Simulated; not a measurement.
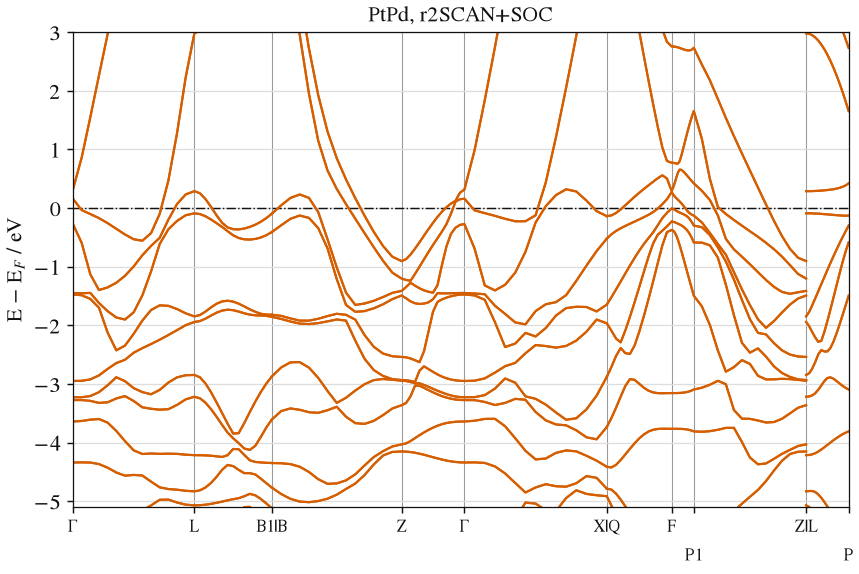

Band structure. Energies are counted from the Fermi level.

Structure: PtPd, space group R-3m, 2 atoms in the primitive cell; a = 2.767 Å, c = 13.681 Å (hexagonal axes).

Method: r2SCAN, built-in PAW, spin-orbit coupling, no magnetisation, 8×8×8 k mesh, 500 eV cutoff, Fermi-Dirac smearing of 0.05 eV.

### Metal, semiconductor or insulator?

A metal: bands cross the Fermi level along this path.

### Which levels at Γ lie nearest to the Fermi level?

At Γ the nearest levels lie 0.27 eV below and 0.16 eV above the Fermi level.

The PAW data sets were made with another functional. The k mesh is thin for a metal, so its Fermi level is uncertain by some hundredths of an eV. The cell comes from a database of computed structures, and whether it is the stable form of this composition wasn't checked. In reduced coordinates of the cell that was run, L is (0.5, 0, 0), B1 is (0.5, 0.187, −0.187), B is (0.813, 0.5, 0.187), Z is (0.5, 0.5, 0.5), X is (0.344, 0, −0.344), Q is (0.656, 0.344, 0), F is (0.5, 0.5, 0), P1 is (0.656, 0.656, 0.187) and P is (0.813, 0.344, 0.344).

Run time: the r2SCAN band structure with spin-orbit coupling behind this (2 atoms in its input) took 47 s of wall time on 2 threads of Arm Neoverse V1, with a peak memory of 0.61 GiB. The host was shared with other jobs. The program was a development build.
